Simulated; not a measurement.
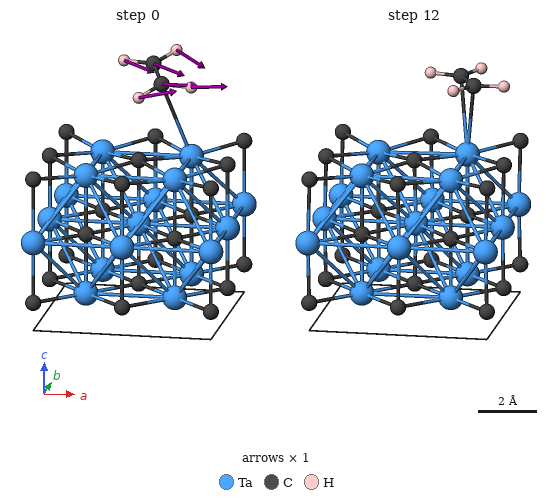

The structure of a slab of composition Ta6H2C7 (cut from the Fm-3m phase) before (left) and after (right) a constrained relaxation, at one scale. The purple arrows give the displacements, at their true length.

The picture is a ball-and-stick view of the cell of the calculation, outlined in the plane, without the vacuum (origin shifted), seen slightly off an axis.

Case: 1 C2H4 a cell, tilted, over a top C site. The slab is the (1 0 0) face of TaC with C2H4 on it. 8 atoms are held fixed.

Method: DFT PBE+D3(BJ), scalar-relativistic, plane waves, PAW.

Input file:
```yaml
crystal:
  lattice:
    - [6.2855222178, 0.0, 0.0]
    - [0.0, 6.2855222178, 0.0]
    - [0.0, 0.0, 23.4543353835]
  atoms:
    - { symbol: Ta, position: [0.25, 0.25, 0.3410883263] }
    - { symbol: Ta, position: [0.25, 0.75, 0.3410883263] }
    - { symbol: Ta, position: [0.75, 0.25, 0.3410883263] }
    - { symbol: Ta, position: [0.75, 0.75, 0.3410883263] }
    - { symbol: C, position: [0.5, 0.5, 0.3410883263] }
    - { symbol: C, position: [0.5, 0.0, 0.3410883263] }
    - { symbol: C, position: [0.0, 0.5, 0.3410883263] }
    - { symbol: C, position: [0.0, 0.0, 0.3410883263] }
    - { symbol: Ta, position: [0.5, 0.5, 0.4333693642] }
    - { symbol: Ta, position: [0.5, 0.0, 0.4333693642] }
    - { symbol: Ta, position: [0.0, 0.5, 0.4333693642] }
    - { symbol: Ta, position: [0.0, 0.0, 0.4333693642] }
    - { symbol: C, position: [0.75, 0.75, 0.4319919998] }
    - { symbol: C, position: [0.75, 0.25, 0.4319919998] }
    - { symbol: C, position: [0.25, 0.75, 0.4319919998] }
    - { symbol: C, position: [0.25, 0.25, 0.4319919998] }
    - { symbol: Ta, position: [0.75, 0.75, 0.5222385817] }
    - { symbol: Ta, position: [0.75, 0.25, 0.5222385817] }
    - { symbol: Ta, position: [0.25, 0.75, 0.5222385817] }
    - { symbol: Ta, position: [0.25, 0.25, 0.5222385817] }
    - { symbol: C, position: [0.0, 0.0, 0.5310266101] }
    - { symbol: C, position: [0.0, 0.5, 0.5310266101] }
    - { symbol: C, position: [0.5, 0.0, 0.5310266101] }
    - { symbol: C, position: [0.5, 0.5, 0.5310266101] }
    - { symbol: C, position: [0.0251764947, 0.3135154269, 0.6569777381] }
    - { symbol: C, position: [0.1051867399, 0.1279826324, 0.6399915395] }
    - { symbol: H, position: [0.1303632346, 0.4414980593, 0.6700115758] }
    - { symbol: H, position: [-0.1456949566, 0.3379179958, 0.657894413] }
    - { symbol: H, position: [0.0, 0.0, 0.6269577018] }
    - { symbol: H, position: [0.2760581911, 0.1035800635, 0.6390748646] }
basis:
  ecutwfc: 420
kpoints:
  mp_grid: { grid: [3, 3, 1] }
hamiltonian:
  xc: pbe
  dispersion: d3bj
scf:
  occupations: { method: gaussian, width: 0.1 }
output:
  forces: true
  eigenvalues: true
relax:
  adjacent_minimum: "off"
  f_tol: 0.04
  max_steps: 100
  constraints: [{ sites: [0, 1, 2, 3, 4, 5, 6, 7] }]
efield:
  axis: 3
  dipole_correction: true
  ramp_width: 0.04
```

Run as
```bash
dft run input.yaml --threads 4 --pin off --max-ram 12288MiB --backend cpu --events-out ev --progress --plain --runs-dir out
```

> Describe what moved and what it gained.

After 11 accepted moves (12 points after the start) the energy has fallen by 0.578 eV per cell of the calculation. The largest force component left free by the constraints goes from 0.54 to 0.03 eV/Å. 1 step only repeated the SCF at the same geometry. The largest move is that of H29, 1.39 Å at 77° to the normal (+c side). Largest moves by element: H 1.39 Å, C 1.25 Å, Ta 0.07 Å. The cell doesn't change. Some distances before and after: Ta20–C25 3.485 → 2.731 Å, Ta20–C26 3.007 → 2.730 Å, Ta10–Ta12 3.143 → 3.233 Å, Ta10–Ta12 (another image) 3.143 → 3.052 Å. Among the angles between lasting bonds that change: Ta20–C26–H30 73.6° → 99.9°, Ta20–C26–C25 99.5° → 75.7°, Ta9–C15–Ta11 90.0° → 86.8°.

Limits of the set-up: the periodic images lie only 6.3 Å apart, so the values are limited by the cell's size.

The PBE+D3(BJ) relaxation behind this (30 atoms in its input) needed 4.2 min on 4 threads of Intel Xeon Platinum 8488C (Sapphire Rapids), with a peak memory of 2.7 GiB. The host was shared with other jobs. The program was a development build.
